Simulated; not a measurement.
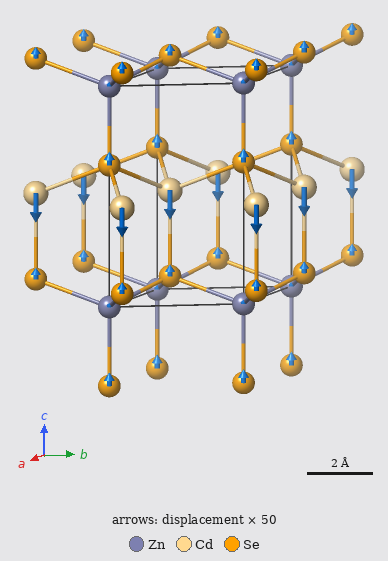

A relaxation of solid ZnCdSe$_{2}$ (a generated structure, set up in P3m1). The starting structure is drawn; blue arrows show the displacements (the part carried along by the change of the cell is left out), magnified 50 times.

A ball-and-stick model of the cell of the calculation, seen slightly off an axis.

Theory: DFT PBE, scalar-relativistic, plane waves, PAW; settings changed.

Input file:
```yaml
crystal:
  lattice:
    - [4.22496846, 0.0, 0.0]
    - [-2.11248423, 3.65893002, 0.0]
    - [0.0, 0.0, 6.92533398]
  atoms:
    - { symbol: Zn, position: [0.0, 0.0, 0.000126] }
    - { symbol: Cd, position: [0.66666667, 0.33333333, 0.49713799] }
    - { symbol: Se, position: [0.66666667, 0.33333333, 0.10854] }
    - { symbol: Se, position: [0.0, 0.0, 0.642196] }
basis:
  ecutwfc: 420
  xc_grid: 3
kpoints:
  mp_grid: { grid: [6, 6, 4] }
hamiltonian:
  xc: pbe
scf:
  occupations: { method: gaussian, width: 0.02 }
output:
  forces: true
  eigenvalues: true
  stress: true
relax:
  adjacent_minimum: "off"
  f_tol: 0.01
  max_steps: 80
  cell: { stress_tol: 0.05 }
```

Command:
```bash
dft run input.yaml --threads 1 --pin off --max-ram 2560MiB --backend cpu --events-out ev --progress --plain --runs-dir out
```

Q: Which element moves most?

A: Cadmium: up to 0.018 Å, against 0.009 Å for selenium.

Q: What happened in the run?

A: Over 3 accepted moves (4 points after the start) the energy falls by 0.5 meV per atom. The largest force component goes from 0.092 to 0.0027 eV/Å. The pressure goes from −0.27 to 0.00 GPa. The SCF was repeated once at an unchanged geometry on a basis and grid sized afresh for the cell, which shifted the energy by 0.1 meV per atom at most. The atom that moves furthest relative to the cell is Cd2 (0.018 Å along −c). By element the largest moves are Cd 0.018 Å, Se 0.009 Å, Zn 0.003 Å. Cell: a = b 4.225 → 4.205 Å (−0.5 %), c 6.925 → 6.946 Å (+0.3 %). Volume −0.7 %. Among the contacts that change: Cd2–Se3 2.691 → 2.673 Å, Zn1–Se3 2.552 → 2.543 Å. The space group stays P3m1 (No. 156). Cost: 55 s on 1 thread of Intel(R) Xeon(R) Processor @ 2.70GHz, on a shared host, peak memory 0.47 GiB.
